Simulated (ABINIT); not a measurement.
# MnO2 (R-3m) in ABINIT: reference runs

Reference runs on MnO2: the cell as given.

Program: ABINIT 10.8.3 (patched build). These are calculated values, not measurements. Logs are shortened: lines on timing, memory, paths and dates and some standing lists are left out, and cuts for length are marked. The log counts tension as positive stress, the text compression.

## Step 1: The crystal as given

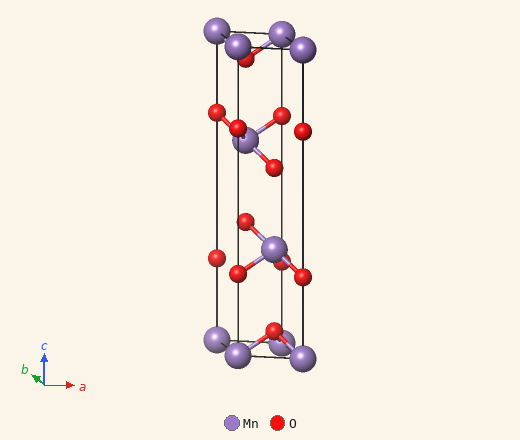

The structure, seen slightly off an axis (manganese light purple, oxygen red).

Measurements of this composition are mostly on another form, of space group No. 136.

## Step 2: Single point, PBEsol, collinear spin, ferromagnetic start

run.abi

```
# Pseudopotentials
pp_dirpath "./"
pseudos "Mn.GGA_PBE-JTH.xml, O.GGA_PBE-JTH.xml"

# Structure
acell 9.2060886662 9.2060886662 9.2060886662
rprim
     0.2932136254     0.1692869655     0.9409397925
    -0.2932136254     0.1692869655     0.9409397925
     0.0000000000    -0.3385739311     0.9409397925
ntypat 2
znucl 25 8
natom 3
typat 1 2 2
xred
     0.0000000000     0.0000000000     0.0000000000
     0.7356355100     0.7356355100     0.7356355100
     0.2643644900     0.2643644900     0.2643644900

# Plane-wave basis
ecut 707.496042 eV
pawecutdg 48.0
pawxcdev 0

# k points
kptopt 1
ngkpt 11 11 11
nshiftk 1
shiftk 0.0 0.0 0.0

# Exchange and correlation
ixc -116133

# Bands and occupations
nband 19
occopt 3
tsmear 0.00183747

# Spin
nsppol 2
spinat
     0.0000000000     0.0000000000     4.0000000000
     0.0000000000     0.0000000000     0.0000000000
     0.0000000000     0.0000000000     0.0000000000

# SCF cycle
nstep 100
tolvrs 1.0e-9

# Output
iomode 3
prtwf 0
prteig 0
prtebands 0
prtden 1
prtvha 1
prtvclmb 1
prtpot 1
```

Potentials or basis: JTH PAW PBE v2.0.

Launch:

```
mpirun --bind-to none -np 4 abinit run.abi > log 2>&1
```

run.abo:

```text
.Version 10.8.3 of ABINIT
 Symmetries : space group R-3 m (#166); Bravais hR (rhombohedral)
================================================================================
 Values of the parameters that define the memory need of the present run
     intxc =       0    ionmov =       0      iscf =      17    lmnmax =      18
     lnmax =       6     mgfft =      45  mpssoang =       3    mqgrid =    3001
     natom =       3  nloc_mem =       2    nspden =       2   nspinor =       1
    nsppol =       2      nsym =      12    n1xccc =       1    ntypat =       2
    occopt =       3   xclevel =       2
       mpw =        1412          nfft =       91125          nkpt =         146
Pmy_natom=         1
 PAW method is used; the additional fine FFT grid is defined by:
   mgfftf=        60    nfftf =    216000
================================================================================
================================================================================

--------------------------------------------------------------------------------
------------- Echo of variables that govern the present computation ------------
--------------------------------------------------------------------------------
 -outvars: echo values of preprocessed input variables --------
            acell      9.2060886662E+00  9.2060886662E+00  9.2060886662E+00 Bohr
              amu      5.49380500E+01  1.59994000E+01
             ecut      2.60000000E+01 Hartree
                       outvar_i_n : Printing only first  50 k-points.
              ixc     -116133
                       outvar_i_n : Printing only first  50 k-points.
         kptrlatt       11    0    0      0   11    0      0    0   11
          kptrlen      5.93857139E+01
            natom           3
            nband          19
            ngfft          45      45      45
          ngfftdg          60      60      60
             nkpt         146
           nspden           2
           nsppol           2
            nstep         100
             nsym          12
           ntypat           2
                       prtocc : prtvol=0, do not print more k-points.
                       1.000000  1.000000  1.000000  1.000000  1.000000  1.000000
                       1.000000  1.000000  1.000000  1.000000  1.000000  1.000000
                       1.000000  1.000000  0.000000  0.000000  0.000000  0.000000
                       0.000000
                       1.000000  1.000000  1.000000  1.000000  1.000000  1.000000
                       1.000000  1.000000  1.000000  1.000000  1.000000  1.000000
                       1.000000  1.000000  0.000000  0.000000  0.000000  0.000000
                       0.000000
                       1.000000  1.000000  1.000000  1.000000  1.000000  1.000000
                       1.000000  1.000000  1.000000  1.000000  1.000000  1.000000
                       1.000000  1.000000  0.000000  0.000000  0.000000  0.000000
                       0.000000
                       1.000000  1.000000  1.000000  1.000000  1.000000  1.000000
                       1.000000  1.000000  1.000000  1.000000  1.000000  1.000000
                       1.000000  1.000000  0.000000  0.000000  0.000000  0.000000
                       0.000000
                       1.000000  1.000000  1.000000  1.000000  1.000000  1.000000
[... 168 lines left out ...]
                       1.000000  1.000000  1.000000  1.000000  1.000000  1.000000
                       1.000000  1.000000  0.000000  0.000000  0.000000  0.000000
                       0.000000
                       1.000000  1.000000  1.000000  1.000000  1.000000  1.000000
                       1.000000  1.000000  1.000000  1.000000  1.000000  1.000000
                       1.000000  1.000000  0.000000  0.000000  0.000000  0.000000
                       0.000000
                       1.000000  1.000000  1.000000  1.000000  1.000000  1.000000
                       1.000000  1.000000  1.000000  1.000000  1.000000  1.000000
                       1.000000  1.000000  0.000000  0.000000  0.000000  0.000000
                       0.000000
                       1.000000  1.000000  1.000000  1.000000  1.000000  1.000000
                       1.000000  1.000000  1.000000  1.000000  1.000000  1.000000
                       1.000000  1.000000  0.000000  0.000000  0.000000  0.000000
                       0.000000
                       prtocc : prtvol=0, do not print more k-points.
           occopt           3
        pawecutdg      4.80000000E+01 Hartree
         pawxcdev           0
        prtebands           0
           prteig           0
           prtpot           1
         prtvclmb           1
           prtvha           1
            prtwf           0
            rprim      2.9321362540E-01  1.6928696550E-01  9.4093979250E-01
                      -2.9321362540E-01  1.6928696550E-01  9.4093979250E-01
[... 141 lines left out ...]
    Atom    Radius    up_density   dn_density  Total(up+dn)  Diff(up-dn)
    1 Mn   2.11192     8.040519     5.251033     13.291553     2.789486
    2  O   1.41465     2.285950     2.243847      4.529797     0.042104
    3  O   1.41465     2.285950     2.243847      4.529797     0.042104
 ------------------------------------------------------------------------------------------------------------
  Sum:                12.612420     9.738727     22.351147     2.873693
 Total magnetization (from the atomic spheres):                2.873693
 Total magnetization (exact up - dn):                          2.999962

================================================================================

 ----iterations are completed or convergence reached----

 Mean square residual over all n,k,spin=   14.638E-08; max=  39.040E-05
 reduced coordinates (array xred) for    3 atoms
       0.000000000000      0.000000000000      0.000000000000
       0.735635510000      0.735635510000      0.735635510000
       0.264364490000      0.264364490000      0.264364490000
 rms dE/dt=  8.3005E-03; max dE/dt=  1.0166E-02; dE/dt below (all hartree)
    1       0.000000000000      0.000000000000      0.000000000000
    2       0.010165983077      0.010165983077      0.010165983077
    3      -0.010165983077     -0.010165983077     -0.010165983077

 cartesian coordinates (angstrom) at end:
    1      0.00000000000000     0.00000000000000     0.00000000000000
    2      0.00000000000000    -0.00000000035838    10.11630841226236
    3      0.00000000000000    -0.00000000012879     3.63548615820687

 cartesian forces (hartree/bohr) at end:
    1     -0.00000000000000     0.00000000000000     0.00000000000000
    2     -0.00000000000000     0.00000000000000    -0.00117357917321
    3      0.00000000000000    -0.00000000000000     0.00117357917321
 frms,max,avg= 5.5323053E-04 1.1735792E-03   0.000E+00  0.000E+00  0.000E+00 h/b

 cartesian forces (eV/Angstrom) at end:
    1     -0.00000000000000     0.00000000000000     0.00000000000000
    2     -0.00000000000000     0.00000000000000    -0.06034786747450
    3      0.00000000000000    -0.00000000000000     0.06034786747450
 frms,max,avg= 2.8448258E-02 6.0347867E-02   0.000E+00  0.000E+00  0.000E+00 e/A
 length scales=  9.206088666200  9.206088666200  9.206088666200 bohr
              =  4.871652320400  4.871652320400  4.871652320400 angstroms
 Fermi (or HOMO) energy (hartree) =   0.14429   Average Vxc (hartree)=  -0.39590
 Magnetization (Bohr magneton)=  2.99997006E+00
 Total spin up =  1.49999850E+01   Total spin down =  1.20000150E+01
 Eigenvalues (hartree) for nkpt= 146  k points, SPIN UP:
 kpt#   1, nband= 19, wtk=  0.00075, kpt=  0.0000  0.0000  0.0000 (reduced coord)
  -2.85957   -1.71192   -1.71192   -1.71172   -0.59283   -0.50511   -0.10607   -0.09173
  -0.09173    0.04237    0.04237    0.07613    0.07613    0.08565    0.11872    0.23491
   0.23491    0.38655    0.50157
      occupation numbers for kpt#   1
   1.00000    1.00000    1.00000    1.00000    1.00000    1.00000    1.00000    1.00000
   1.00000    1.00000    1.00000    1.00000    1.00000    1.00000    1.00000    0.00000
   0.00000    0.00000    0.00000
 prteigrs : prtvol=0 or 1, do not print more k-points.

 Eigenvalues (hartree) for nkpt= 146  k points, SPIN DOWN:
 kpt#   1, nband= 19, wtk=  0.00075, kpt=  0.0000  0.0000  0.0000 (reduced coord)
  -2.74317   -1.60004   -1.60004   -1.59397   -0.58648   -0.50061   -0.07561   -0.05811
  -0.05811    0.07916    0.07916    0.09189    0.15742    0.15742    0.21944    0.28562
   0.28562    0.40025    0.52162
      occupation numbers for kpt#   1
   1.00000    1.00000    1.00000    1.00000    1.00000    1.00000    1.00000    1.00000
   1.00000    1.00000    1.00000    1.00000    0.00079    0.00079    0.00000    0.00000
   0.00000    0.00000    0.00000
 prteigrs : prtvol=0 or 1, do not print more k-points.

--- !EnergyTerms
iteration_state     : {dtset: 1, }
comment             : Components of total free energy in Hartree
kinetic             :  2.76827341168357E+01
hartree             :  4.72151352384858E+01
xc                  : -9.53059835790543E+00
Ewald energy        : -7.52809122769441E+01
psp_core            :  4.81903499593210E+00
local_psp           : -1.25884813097056E+02
PAW spherical_terms : -5.98414732093427E+00
internal            : -1.36963566701586E+02
'-kT*entropy'       : -5.05495626311783E-07
total_energy        : -1.36963567207082E+02
total_energy_eV     : -3.72696852889929E+03
...

--- !EnergyTermsDC
iteration_state     : {dtset: 1, }
comment             : '"Double-counting" decomposition of free energy'
band_energy         : -1.76482904570067E+01
Ewald energy        : -7.52809122769441E+01
psp_core            :  4.81903499593210E+00
xc_dc               : -4.42893267354955E+01
PAW spherical_terms : -4.56407128709310E+00
internal            : -1.36963565760607E+02
'-kT*entropy'       : -5.05495626311783E-07
total_energy_dc     : -1.36963566266103E+02
total_energy_dc_eV  : -3.72696850329394E+03
...

--- !EnergyTermsWithPAWCore
iteration_state     : {dtset: 1, }
comment             : 'Components of total free energy, including PAW core contributions'
Total energy        : -1.30759526990752E+03
Total energy DC     : -1.30759526896654E+03
Total energy (eV)   : -3.55814799428712E+04
Total energy DC (eV): -3.55814799172659E+04
...

 Cartesian components of stress tensor (hartree/bohr^3)
  sigma(1 1)=  4.60434901E-05  sigma(3 2)=  7.82406303E-13
  sigma(2 2)=  4.60434957E-05  sigma(3 1)=  0.00000000E+00
  sigma(3 3)=  6.45760154E-06  sigma(2 1)=  0.00000000E+00

-Cartesian components of stress tensor (GPa)         [Pressure= -9.6643E-01 GPa]
- sigma(1 1)=  1.35464625E+00  sigma(3 2)=  2.30191882E-08
- sigma(2 2)=  1.35464641E+00  sigma(3 1)=  0.00000000E+00
- sigma(3 3)=  1.89989197E-01  sigma(2 1)=  0.00000000E+00

== END DATASET(S) ==============================================================
================================================================================

 -outvars: echo values of variables after computation  --------
            acell      9.2060886662E+00  9.2060886662E+00  9.2060886662E+00 Bohr
           etotal     -1.3696356627E+02
            fcart     -3.7452833622E-20  2.0883252492E-20  7.2280144832E-20
                      -3.8798522869E-21  1.0112599545E-19 -1.1735791732E-03
                       4.1332685909E-20 -1.2200924794E-19  1.1735791732E-03
            rprim      2.9321362540E-01  1.6928696550E-01  9.4093979250E-01
                      -2.9321362540E-01  1.6928696550E-01  9.4093979250E-01
                       0.0000000000E+00 -3.3857393110E-01  9.4093979250E-01
           strten      4.6043490092E-05  4.6043495681E-05  6.4576015354E-06
                       7.8240630277E-13  0.0000000000E+00  0.0000000000E+00
           xangst      0.0000000000E+00  0.0000000000E+00  0.0000000000E+00
                       5.4668903713E-17 -3.5837599522E-10  1.0116308412E+01
                       2.7505456374E-17 -1.2878912291E-10  3.6354861582E+00
             xred      0.0000000000E+00  0.0000000000E+00  0.0000000000E+00
                       7.3563551000E-01  7.3563551000E-01  7.3563551000E-01
                       2.6436449000E-01  2.6436449000E-01  2.6436449000E-01
 Calculation completed.
```

It took 3.1 min on 4 MPI ranks of Arm Neoverse V2, shared host; peak memory 1 GiB.

Results:

* Free energy: -3726.9685 eV
* Pressure: -1.0 GPa
* Largest force: 0.060 eV/Å
* Band gap on the k mesh: 0.75 eV, indirect (least direct gap 0.81 eV)
* Net moment: 3.00 μB per cell
* Site moments: Mn +2.79; O +0.04 μB
* Valence electrons inside the program's atomic spheres: Mn 13.29; O 4.53

Forces on the atoms (eV/Å):
```
Mn   0.000  0.000  0.000
O    0.000  0.000 -0.060
O    0.000  0.000  0.060
```

Levels at points of the mesh, in eV from the valence-band top:
Spin up:
```csv
k point,band 11,band 12,band 13,band 14,band 15,band 16,band 17,band 18,band 19
"(0.00, 0.00, 0.00)",-2.38,-1.46,-1.46,-1.20,-0.30,2.86,2.86,6.99,10.11
```
Spin down:
```
           k point  band 9  band 10  band 11  band 12  band 13  band 14  band 15  band 16
(0.00, 0.00, 0.00)   -5.11    -1.38    -1.38    -1.03     0.75     0.75     2.44     4.24
```

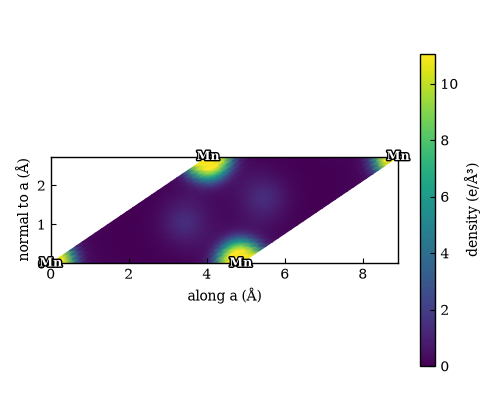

Electron density as the program wrote it (valence pseudo-density with compensation charges) in the ac plane at y = 0.000 (fractional), which holds Mn.

Caveat: the PAW data sets were made with another functional, which shifts forces and pressure a little; an odd mesh through Γ misses points on the zone boundary, where band edges often lie; a cell with one magnetic atom can't hold antiferromagnetic order, which such compounds often take.
